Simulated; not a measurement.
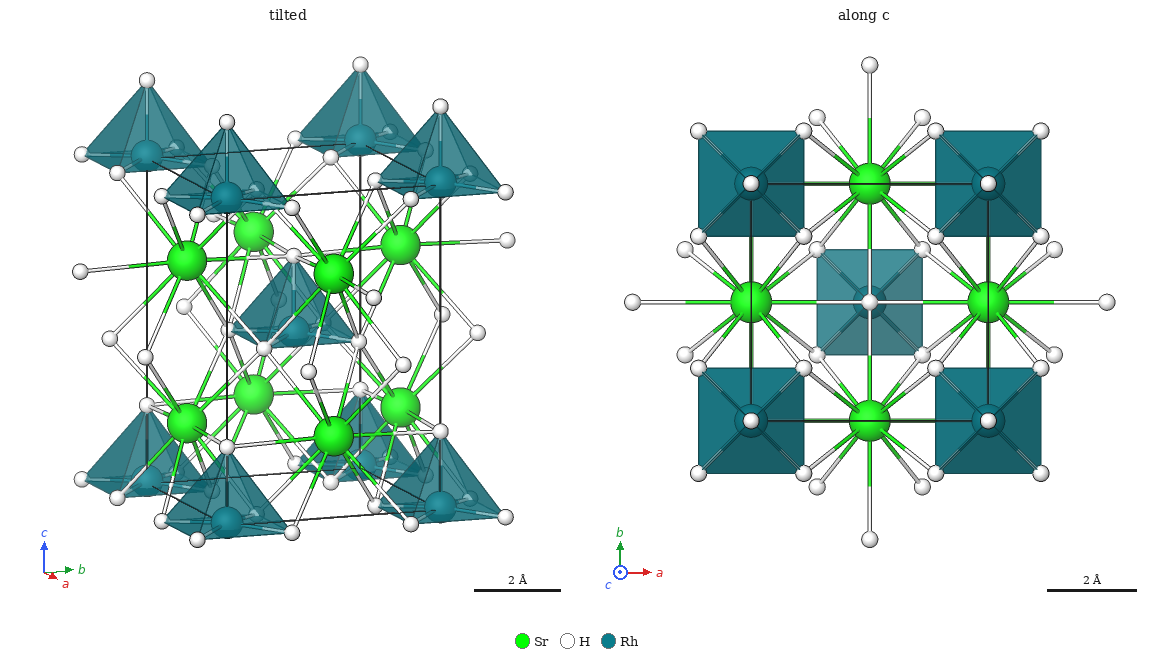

Structure drawing (polyhedral), viewed slightly off an axis and along the c axis. Atoms at the boundary of the conventional unit cell (the box) are drawn once for each face, edge or corner they touch. A few atoms beyond the faces are included.

Sr2H5Rh, space group I4mm (No. 107), a = 5.331 Å, b = 5.331 Å, c = 7.748 Å, α = 90.00°, β = 90.00°, γ = 90.00°. The initial geometry was a structure listed in the Materials Project. Earlier steps of the study, as a rule a relaxation of our own, may have changed the cell and positions, so they can lie some per cent off the listed ones. It went into a calculation with the program.

This one geometry was computed with an electronic-structure code (DFT, plane waves, PAW) at five levels of theory: PBE with spin-orbit coupling, r2SCAN, PBE, PBE0 and HSE06. It was relaxed beforehand with r2SCAN.

Q: How does the band gap change with the level of theory?

A: PBE with spin-orbit coupling: a gap of 0.59 eV, indirect; PBE: a gap of 0.60 eV, indirect; r2SCAN: a gap of 0.76 eV, indirect; HSE06: a gap of 1.12 eV, indirect; PBE0: a gap of 1.79 eV, indirect.

Q: Collect the results in a table.

A:
| level | cutoff (eV) | k-mesh of the run's cell | gap (eV) | pressure (GPa) |
| --- | --- | --- | --- | --- |
| PBE with spin-orbit coupling | 420 | 8×8×8 | 0.59 | 1.0 |
| r2SCAN | 500 | 8×8×8 | 0.76 | 0.0 |
| PBE | 420 | 8×8×8 | 0.60 | 1.0 |
| PBE0 | 420 | 4×4×4 | 1.79 | 0.0 |
| HSE06 | 420 | 4×4×4 | 1.12 | -0.1 |

Gaps are taken on the k-mesh, the band path or extra points of each run.

Time and hardware: 5 timed runs behind this (inputs of 8 atoms) took 2.7 to 28 s of wall time each (median 12 s), on 4 threads of AMD EPYC 9R45 (Zen 5). For example: PBE band structure, 2.7 s; r2SCAN single point, 3.9 s; HSE06 single point, 27 s; PBE0 single point, 28 s. Launch command: `dft run input.yaml --threads 4 --pin off --max-ram 5529MiB --backend cpu --events-out ev --progress --plain --runs-dir out`. This isn't a like-for-like benchmark. The hosts were shared with other jobs. The program was a development build.
